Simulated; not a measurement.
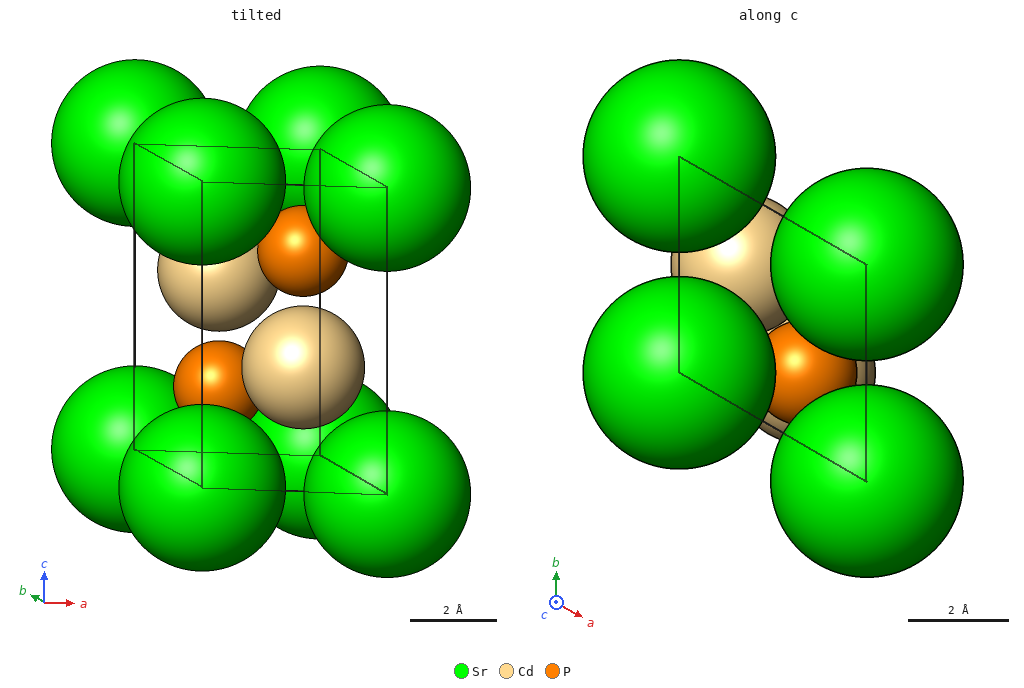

The figure gives a space-filling picture of the atoms, viewed slightly off an axis and along the c axis. The conventional unit cell is drawn as a box.

SrCd2P2, CaAl₂Si₂ type, space group P-3m1 (No. 164), a = 4.356 Å, b = 4.356 Å, c = 7.300 Å, α = 90.00°, β = 90.00°, γ = 120.00°. The cell started as a structure listed in the Materials Project. Earlier steps of the study, as a rule a relaxation of our own, may have changed the cell and positions, so they can lie some per cent off the listed ones. The program was used for an electronic-structure calculation on it.

This one geometry was computed with an electronic-structure code (DFT, plane waves, PAW) at six levels of theory: r2SCAN, PBE, r2SCANh, dielectric-dependent PBE0 (fraction 1/eps_inf of PBE), LDA and PBE with spin-orbit coupling. It was relaxed beforehand with r2SCAN.

Q: Which level gives the highest pressure at this volume, and what does that say about its equilibrium volume?

A: Highest: PBE (0.9 GPa), dielectric-dependent PBE0 (fraction 1/eps_inf of PBE) (0.5 GPa) and PBE with spin-orbit coupling (0.8 GPa), which points to the largest equilibrium volume. Lowest, with the smallest volume: LDA (-4.2 GPa). Levels within 0.5 GPa of each other can't be told apart.

Q: How does the band gap change with the level of theory?

A: LDA: a gap of 0.56 eV, direct; PBE with spin-orbit coupling: a gap of 0.74 eV, direct; PBE: a gap of 0.76 eV, direct; dielectric-dependent PBE0 (fraction 1/eps_inf of PBE): a gap of 1.20 eV, direct; r2SCAN: a gap of 1.22 eV, direct; r2SCANh: a gap of 1.68 eV, direct.

Q: Collect the results in a table.

A:
| level | cutoff (eV) | k-mesh of the run's cell | gap (eV) | pressure (GPa) |
| --- | --- | --- | --- | --- |
| r2SCAN | 500 | 12×12×4 | 1.22 | 0.0 |
| PBE | 420 | 12×12×4 | 0.76 | 0.9 |
| r2SCANh | 500 | 6×6×2 | 1.68 | -0.2 |
| dielectric-dependent PBE0 (fraction 1/eps_inf of PBE) | 420 | 6×6×2 | 1.20 | 0.5 |
| LDA | 420 | 12×12×4 | 0.56 | -4.2 |
| PBE with spin-orbit coupling | 420 | 12×12×4 | 0.74 | 0.8 |

Gaps are taken on the k-mesh, the band path or extra points of each run.

Cost: 6 timed runs behind this (inputs of 5 atoms) took 5.1 s to 4 min of wall time each (median 29 s), on 4 threads of Arm Neoverse V2. Among them: LDA single point, 5.1 s; PBE band structure, 8.2 s; r2SCAN single point, 13 s; r2SCANh single point, 78 s. Launch command: `dft run input.yaml --threads 4 --pin off --max-ram 5529MiB --backend cpu --events-out ev --progress --plain --runs-dir out`. This isn't a like-for-like benchmark. The hosts were shared with other jobs. The program was a development build.
